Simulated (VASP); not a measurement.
## NMR shielding calculation of AlP

AlP (F-43m, 2 atoms in the cell), computed with Kohn-Sham DFT of a periodic cell, PBE, VASP PAW PBE potentials, recommended, no spin polarisation (VASP 6.6.1).

The structure derives from an entry of the Crystallography Open Database.

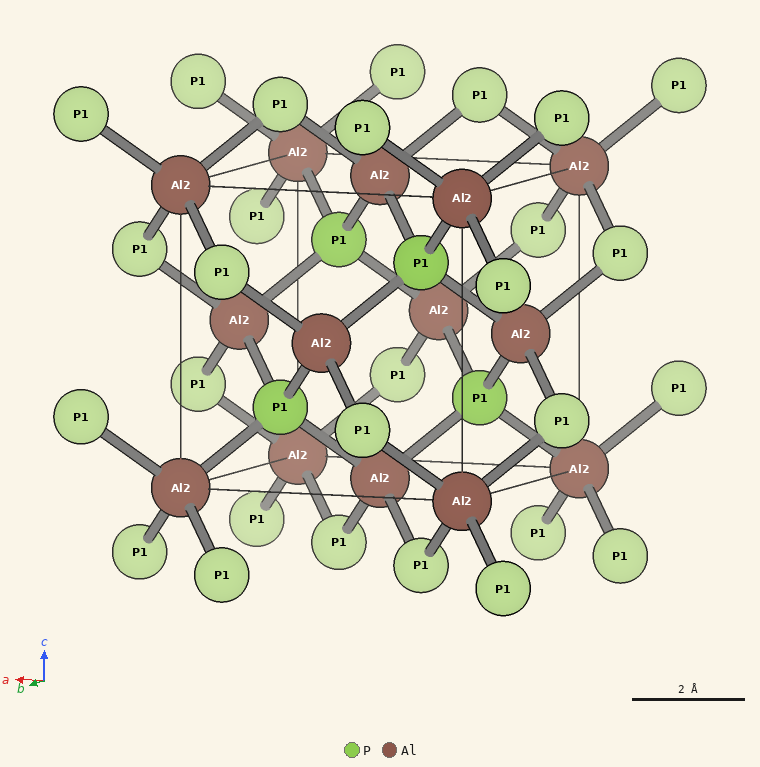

Figure 1. The structure (ball-and-stick view of the cell 4 times as large as that of the calculation, set on its symmetry axes, seen at an oblique angle; neighbours outside the cell are drawn fainter; atoms are numbered from 1 in the order of the input).

## INCAR
```
SYSTEM = AlP
ALGO = Fast ; DQ = 0.001
EDIFF = 1E-8 ; ENCUT = 520
GGA = PE ; ICHIBARE = 1
ISIF = 2 ; ISMEAR = 0
LASPH = .True. ; LCHARG = .False.
LCHIMAG = .True. ; LNMR_SYM_RED = .True.
LREAL = .False. ; LWAVE = .False.
NELM = 80 ; PREC = Accurate
SIGMA = 0.02
```

## KPOINTS
```
k-points
0
Gamma
  6 6 6
  0 0 0
```

## POSCAR
```
AlP
1.0
    0.0000000000      2.7255000000      2.7255000000
    2.7255000000      0.0000000000      2.7255000000
    2.7255000000      2.7255000000      0.0000000000
P Al
1 1
Direct
    0.7500000000      0.7500000000      0.7500000000
    0.0000000000      0.0000000000      0.0000000000
```

Run on 1 thread of Intel Xeon (Emerald Rapids), 192 GiB of memory available, shared host.

Launched with:
```bash
cat potpaw_PBE.64/P/POTCAR potpaw_PBE.64/Al/POTCAR > POTCAR
mpirun -np 1 vasp_std > vasp.out
```

## OSZICAR
```
N       E                     dE             d eps       ncg     rms          rms(c)
DAV:   1     0.136384783002E+02    0.13638E+02   -0.32388E+03   256   0.765E+02
DAV:   2    -0.100659249750E+02   -0.23704E+02   -0.22922E+02   368   0.956E+01
DAV:   3    -0.107094360978E+02   -0.64351E+00   -0.64351E+00   288   0.194E+01
DAV:   4    -0.107142877493E+02   -0.48517E-02   -0.48517E-02   440   0.177E+00
DAV:   5    -0.107142969504E+02   -0.92010E-05   -0.92010E-05   304   0.634E-02    0.454E+00
RMM:   6    -0.104007899047E+02    0.31351E+00   -0.37096E-01   258   0.339E+00    0.291E+00
RMM:   7    -0.103599794758E+02    0.40810E-01   -0.27200E-01   264   0.312E+00    0.134E+00
RMM:   8    -0.103606672341E+02   -0.68776E-03   -0.30489E-02   263   0.131E+00    0.316E-01
RMM:   9    -0.103589367449E+02    0.17305E-02   -0.54895E-03   295   0.548E-01    0.641E-02
RMM:  10    -0.103592266871E+02   -0.28994E-03   -0.14824E-03   306   0.315E-01    0.839E-02
[... 244 further cycles ...]
RMM:   1    -0.314757329483E+02   -0.31476E+02   -0.10281E+02   516   0.311E+01
RMM:   2    -0.331502356486E+02   -0.16745E+01   -0.15239E+00   542   0.636E+00
RMM:   3    -0.332054690790E+02   -0.55233E-01   -0.84471E-02   545   0.114E+00
RMM:   4    -0.332083594161E+02   -0.28903E-02   -0.45918E-03   552   0.270E-01
RMM:   5    -0.332085654431E+02   -0.20603E-03   -0.38612E-04   556   0.619E-02
RMM:   6    -0.332085849988E+02   -0.19556E-04   -0.34202E-05   564   0.160E-02
RMM:   7    -0.332085866595E+02   -0.16607E-05   -0.31526E-06   559   0.430E-03
RMM:   8    -0.332085868334E+02   -0.17390E-06   -0.29664E-07   511   0.117E-03
RMM:   9    -0.332085868482E+02   -0.14773E-07   -0.28370E-08   420   0.363E-04
RMM:  10    -0.332085868498E+02   -0.16558E-08   -0.26433E-09   379   0.164E-04
       N       E                     dE             d eps       ncg     rms
RLQ:   1    -0.516219530859E-01   -0.51622E-01   -0.10053E-01   254   0.235E+00
RLQ:   2    -0.541965848125E-01   -0.25746E-02   -0.55622E-03   463   0.470E-01
RLQ:   3    -0.543170252927E-01   -0.12044E-03   -0.18760E-04   463   0.596E-02
RLQ:   4    -0.543248304597E-01   -0.78052E-05   -0.14565E-05   481   0.991E-03
RLQ:   5    -0.543253042694E-01   -0.47381E-06   -0.77315E-07   431   0.239E-03
RLQ:   6    -0.543253465345E-01   -0.42265E-07   -0.70584E-08   366   0.601E-04
RLQ:   7    -0.543253499185E-01   -0.33840E-08   -0.60350E-09   305   0.229E-04
```

## Parts of OUTCAR
```
SYSTEM = AlP
   EDIFF = 1E-8
   ENCUT = 520
   GGA = PE
   ISIF = 2
   ISMEAR = 0
   LASPH = .True.
   LREAL = .False.
   NELM = 80
   PREC = Accurate

 ion  position               nearest neighbor table
   1  0.750  0.750  0.750-   2 2.36   2 2.36   2 2.36   2 2.36
   2  0.000  0.000  0.000-   1 2.36   1 2.36   1 2.36   1 2.36

  LATTYP: Found a face centered cubic cell.
 ALAT       =     5.4510000000

  Lattice vectors:

 A1 = (   0.0000000000,   2.7255000000,   2.7255000000)
 A2 = (   2.7255000000,   0.0000000000,   2.7255000000)
 A3 = (   2.7255000000,   2.7255000000,   0.0000000000)

Analysis of symmetry for initial positions (statically):
=====================================================================
 Subroutine PRICEL returns:
 Original cell was already a primitive cell.

 Routine SETGRP: Setting up the symmetry group for a
 face centered cubic supercell.

 Subroutine GETGRP returns: Found 24 space group operations
 (whereof 24 operations were pure point group operations)
 out of a pool of 48 trial point group operations.

The static configuration has the point symmetry T_d .

Analysis of symmetry for dynamics (positions and initial velocities):
=====================================================================
 Subroutine PRICEL returns:
 Original cell was already a primitive cell.

 Routine SETGRP: Setting up the symmetry group for a
 face centered cubic supercell.

 Subroutine GETGRP returns: Found 24 space group operations
 (whereof 24 operations were pure point group operations)
 out of a pool of 48 trial point group operations.

The dynamic configuration has the point symmetry T_d .

 Subroutine INISYM returns: Found 24 space group operations
 (whereof 24 operations are pure point group operations),
 and found     1 'primitive' translations

----------------------------------------------------------------------------------------

                                     Primitive cell

  volume of cell :      40.4919

  direct lattice vectors                    reciprocal lattice vectors
     0.000000000  2.725500000  2.725500000    -0.183452578  0.183452578  0.183452578
     2.725500000  0.000000000  2.725500000     0.183452578 -0.183452578  0.183452578
     2.725500000  2.725500000  0.000000000     0.183452578  0.183452578 -0.183452578

  length of vectors
     3.854439064  3.854439064  3.854439064     0.317749185  0.317749185  0.317749185

  position of ions in fractional coordinates (direct lattice)
     0.750000000  0.750000000  0.750000000
     0.000000000  0.000000000  0.000000000

  ion indices of the primitive-cell ions
   primitive index   ion index
                 1           1
                 2           2

----------------------------------------------------------------------------------------

 KPOINTS: k-points

Automatic generation of k-mesh.
 Grid dimensions read from file:
 generate k-points for:    6    6    6

 Generating k-lattice:

  Cartesian coordinates                     Fractional coordinates (reciprocal lattice)
    -0.030575430  0.030575430  0.030575430     0.166666667  0.000000000  0.000000000
     0.030575430 -0.030575430  0.030575430     0.000000000  0.166666667  0.000000000
     0.030575430  0.030575430 -0.030575430     0.000000000  0.000000000  0.166666667

  Length of vectors
     0.052958198  0.052958198  0.052958198

  Shift w.r.t. Gamma in fractional coordinates (k-lattice)
     0.000000000  0.000000000  0.000000000

 Subroutine IBZKPT returns following result:
 ===========================================

 Found     16 irreducible k-points:

 Following reciprocal coordinates:
            Coordinates               Weight
  0.000000  0.000000  0.000000      1.000000
  0.166667  0.000000  0.000000      8.000000
  0.333333  0.000000  0.000000      8.000000
  0.500000  0.000000  0.000000      4.000000
  0.166667  0.166667  0.000000      6.000000
  0.333333  0.166667  0.000000     24.000000
  0.500000  0.166667  0.000000     24.000000
 -0.333333  0.166667  0.000000     24.000000
 -0.166667  0.166667  0.000000     12.000000
  0.333333  0.333333  0.000000      6.000000
  0.500000  0.333333  0.000000     24.000000
 -0.333333  0.333333  0.000000     12.000000
  0.500000  0.500000  0.000000      3.000000
  0.500000  0.333333  0.166667     24.000000
 -0.333333  0.333333  0.166667     24.000000
 -0.333333  0.500000  0.166667     12.000000
   k-points           NKPTS =     16   k-points in BZ     NKDIM =     16   number of bands    NBANDS=      8
   number of dos      NEDOS =    301   number of ions     NIONS =      2
   total plane-waves  NPLWV =  27000
   dimension x,y,z NGX =    30 NGY =   30 NGZ =   30
   dimension x,y,z NGXF=    60 NGYF=   60 NGZF=   60
   ions per type =               1   1
   NGX,Y,Z   is equivalent  to a cutoff of  12.94, 12.94, 12.94 a.u.
   NGXF,Y,Z  is equivalent  to a cutoff of  25.88, 25.88, 25.88 a.u.
 SYSTEM =  AlP
   PREC   = accura    normal or accurate (medium, high low for compatibility)
   ISTART =      0    job   : 0-new  1-cont  2-samecut
   ICHARG =      2    charge: 1-file 2-atom 10-const
   ISPIN  =      1    spin polarized calculation?
   LNONCOLLINEAR =      F non collinear calculations
   LSORBIT =      F    spin-orbit coupling
   LASPH  =      T    aspherical Exc in radial PAW
   ENCUT  =  520.0 eV  38.22 Ry    6.18 a.u.   7.17  7.17  7.17*2*pi/ulx,y,z
   NELM   =     80;   NELMIN=  2; NELMDL= -5     # of ELM steps
   EDIFF  = 0.1E-07   stopping-criterion for ELM
   LREAL  =      F    real-space projection
   EDIFFG = 0.1E-06   stopping-criterion for IOM
   NSW    =      0    number of steps for IOM
   IBRION =     -1    ionic relax: 0-MD 1-quasi-New 2-CG
   NFREE  =      0    steps in history (QN), initial steepest desc. (CG)
   ISIF   =      2    stress and relaxation
   ISYM   =      2    0-nonsym 1-usesym 2-fastsym
   POTIM  = 0.5000    time-step for ionic-motion
   TEBEG  =    0.0;   TEEND  =   0.0 temperature during run
   PSTRESS=    0.0 pullay stress
   NELECT =       8.0000    total number of electrons
   NUPDOWN=      -1.0000    fix difference up-down
   EMIN   =  10.00;   EMAX   =-10.00  energy-range for DOS
   EFERMI =   0.00;   METHOD = LEGACY
   ISMEAR =     0;   SIGMA  =   0.02  broadening in eV -4-tet -1-fermi 0-gaus
   EFERMI_NEDOS =   21; number of points for ismear=-14 and -15
   IALGO  =     68    algorithm
   IMIX   =      4    mixing-type and parameters
     AMIX     =   0.40;   BMIX     =  1.00
     AMIX_MAG =   1.60;   BMIX_MAG =  1.00
  volume/ion in A,a.u.               =      20.25       136.63
  Fermi-wavevector in a.u.,A,eV,Ry     =   0.953488  1.801831 12.369596  0.909140
  Thomas-Fermi vector in A             =   2.082148
   LORBIT       =      0    0 simple, 1 ext, 2 COOP (PROOUT), +10 PAW based schemes
   GGA     = PE    functional components
   LHFCALC =     F    Hartree Fock is set to
   AEXX    =    0.0000 exact exchange contribution
   IVDW    =     0    specifies the selected vdW correction
   LEPSILON=     F    determine dielectric tensor
   LRPA    =     F    only Hartree local field effects (RPA)
 non-spin polarized calculation
 RMM-DIIS sequential band-by-band and
 Gauss-broadening in eV      SIGMA  =   0.02
  energy-cutoff  :      520.00
  volume of cell :       40.49
 maximum number of plane-waves:      1113
 NGX is ok and might be reduce to    30
   NGX = 15   NGY = 15   NGZ = 15

 number of electron       7.9999999 magnetization

 Free energy of the ion-electron system (eV)
  ---------------------------------------------------
  ext. energy  EPLUGINS =         0.00000000
  ---------------------------------------------------
  free energy    TOTEN  =       -10.35913466 eV

  energy without entropy =      -10.35913466  energy(sigma->0) =      -10.35913466

 E-fermi :   4.7629     XC(G=0):  -9.2261     alpha+bet :-11.5150

 val. band max:        4.6304423118   @ k =   0.0000   0.0000   0.0000
 cond. band min:       6.1971305200   @ k =   0.5000   0.5000   0.0000
 fundamental gap:      1.5666882082
 Fermi energy:         4.7628682253

 k-point     1 :       0.0000    0.0000    0.0000
  band No.  band energies     occupation
      1      -6.9040      2.00000
      2       4.6304      2.00000
      3       4.6304      2.00000
      4       4.6304      2.00000
      5       7.9782      0.00000
      6       9.1960      0.00000
      7       9.1960      0.00000
      8       9.1960      0.00000

 k-point     2 :       0.1667    0.0000    0.0000
  band No.  band energies     occupation
      1      -6.5991      2.00000
      2       2.7555      2.00000
      3       4.3868      2.00000
      4       4.3868      2.00000
      5       8.2809      0.00000
      6       9.6324      0.00000
      7       9.6324      0.00000
      8      10.3214      0.00000

 k-point     3 :       0.3333    0.0000    0.0000
  band No.  band energies     occupation
      1      -5.8043      2.00000
      2       0.2787      2.00000
      3       4.0140      2.00000
      4       4.0140      2.00000
      5       7.7018      0.00000
      6       9.6799      0.00000
      7       9.6799      0.00000
      8      12.5924      0.00000

 k-point     4 :       0.5000    0.0000    0.0000
  band No.  band energies     occupation
      1      -5.2119      2.00000
      2      -0.9208      2.00000
      3       3.8638      2.00000
      4       3.8638      2.00000
      5       7.4625      0.00000
      6       9.4485      0.00000
      7       9.4485      0.00000
      8      12.9174      0.00000

 k-point     5 :       0.1667    0.1667    0.0000
  band No.  band energies     occupation
      1      -6.4962      2.00000
      2       2.9355      2.00000
      3       3.8804      2.00000
      4       3.8804      2.00000
      5       8.2240      0.00000
      6       9.3485      0.00000
      7      10.5054      0.00000
      8      10.5054      0.00000

 [... the levels of 10 k-points are left out ...]

 k-point    16 :      -0.3333    0.5000    0.1667
  band No.  band energies     occupation
      1      -4.5057      2.00000
      2      -0.4267      2.00000
      3       1.7061      2.00000
      4       1.9488      2.00000
      5       7.9451      0.00000
      6       8.9488      0.00000
      7      12.3067      0.00000
      8      12.6567      0.00000

  FORCE on cell =-STRESS in cart. coord.  units (eV):
  Direction    XX          YY          ZZ          XY          YZ          ZX
  --------------------------------------------------------------------------------------
  -------------------------------------------------------------------------------------
  Total        0.6763487      0.6763487      0.6763487      0.0000000      0.0000000      0.0000000
  in kB       26.7616383     26.7616383     26.7616383      0.0000000      0.0000000      0.0000000
  external PRESSURE =      26.7616383 kB  Pullay stress =       0.0000000 kB

 VOLUME and BASIS-vectors are now :
 -----------------------------------------------------------------------------
  energy-cutoff  :      520.00
  volume of cell :       40.49
      direct lattice vectors                 reciprocal lattice vectors
     0.000000000  2.725500000  2.725500000    -0.183452578  0.183452578  0.183452578
     2.725500000  0.000000000  2.725500000     0.183452578 -0.183452578  0.183452578
     2.725500000  2.725500000  0.000000000     0.183452578  0.183452578 -0.183452578

 POSITION                                       TOTAL-FORCE (eV/Angst)
 -----------------------------------------------------------------------------------
      4.08825      4.08825      4.08825         0.000000     -0.000000      0.000000
      0.00000      0.00000      0.00000        -0.000000      0.000000     -0.000000
 -----------------------------------------------------------------------------------
    total drift:                                0.000000      0.000000      0.000000

  FREE ENERGIE OF THE ION-ELECTRON SYSTEM (eV)
  ---------------------------------------------------
  free  energy   TOTEN  =       -10.3591346639 eV

  energy  without entropy=      -10.3591346639  energy(sigma->0) =      -10.35913466

------------------------ aborting loop because EDIFF is reached ----------------------------------------

  Approximate magnetic susceptibility, pGv (10^-6 cm^3/mole)
     1       -116.727538         -0.000000          0.000000
     2          0.000000       -116.727538         -0.000000
     3         -0.000000          0.000000       -116.727538
 -------------------------------------------------------------
  Approximate magnetic susceptibility, vGv (10^-6 cm^3/mole)
     1        -98.076341         -0.000000          0.000000
     2          0.000000        -98.076341          0.000000
     3         -0.000000          0.000000        -98.076341

         principal value                      axis
       (10^-6 cm^3/mole)           x,          y,          z
      --------------------------------------------------------
              -98.076341      1.0000      0.0000      0.0000
              -98.076341      0.0000      1.0000      0.0000
              -98.076341      0.0000      0.0000      1.0000
 -------------------------------------------------------------

 -------------------------------------------------------------
  G=0 CONTRIBUTION TO CHEMICAL SHIELDING (field along BDIR)
  using pGv susceptibility, excluding core contribution
 -------------------------------------------------------------
   BDIR                X                 Y                 Z
 -------------------------------------------------------------
     1         40.102586          0.000000         -0.000000
     2          0.000000         40.102586          0.000000
     3          0.000000          0.000000         40.102586
 -------------------------------------------------------------

  Core NMR properties

  typ  El   Core shielding (ppm)
 ----------------------------
    1  P      908.9027956
    2  Al     766.8301203
 ----------------------------

  Core contribution to magnetic susceptibility:     -4.90  10^-6 cm^3/mole
 --------------------------------------------------------------------------

  CSA tensor (J. Mason, Solid State Nucl. Magn. Reson. 2, 285 (1993))
  for chemical shielding  (including the isotropic core contribution)

  BDIR labels direction of applied magnetic field (i.e. B0)
  For BDIR==1, B0 along x-axis, etc.
  Induced field listed along cartesian directions for each BDIR
 ------------------------------------------------------------------------------------------
                 EXCLUDING G=0 CONTRIBUTION              INCLUDING G=0 CONTRIBUTION
 ------------------------------------------------------------------------------------------
  ion  BDIR            X           Y           Z                X           Y           Z
          (   iso_shield        span        skew ) (   iso_shield        span        skew )
 ------------------------------------------------------------------------------------------
    1     1     412.4144      0.0000      0.0000         454.1994      0.0000      0.0000
          2      -0.0000    412.4144      0.0000          -0.0000    454.1994      0.0000
          3      -0.0000      0.0000    412.4144          -0.0000      0.0000    454.1994
          (     412.4144      0.0000      0.0000 ) (     454.1994      0.0000      0.0000 )

    2     1     391.7461     -0.0000      0.0000         433.5311     -0.0000      0.0000
          2       0.0000    391.7461     -0.0000           0.0000    433.5311     -0.0000
          3       0.0000     -0.0000    391.7461           0.0000     -0.0000    433.5311
          (     391.7461      0.0000      0.0000 ) (     433.5311      0.0000      0.0000 )
 ------------------------------------------------------------------------------------------
  IF SPAN.EQ.0, THEN SKEW IS ILL-DEFINED
 ------------------------------------------------------------------------------------------
```

## CONTCAR
```
AlP
   1.00000000000000
     0.0000000000000000    2.7254999999999998    2.7254999999999998
     2.7254999999999998    0.0000000000000000    2.7254999999999998
     2.7254999999999998    2.7254999999999998    0.0000000000000000
  P               Al
     1     1
Direct
     0.7500000000000000    0.7500000000000000    0.7500000000000000
     0.0000000000000000    0.0000000000000000    0.0000000000000000

  0.00000000E+00  0.00000000E+00  0.00000000E+00
  0.00000000E+00  0.00000000E+00  0.00000000E+00
```

## Key numbers

| quantity | value |
| --- | --- |
| outcome | converged |
| space group (tolerance 0.01 Å) | F-43m (216) |
| electrons treated | 8 |
| Fermi energy of the self-consistent step | 4.763 eV |
| wall time | 90 s |
| peak memory | 0.18 GiB |
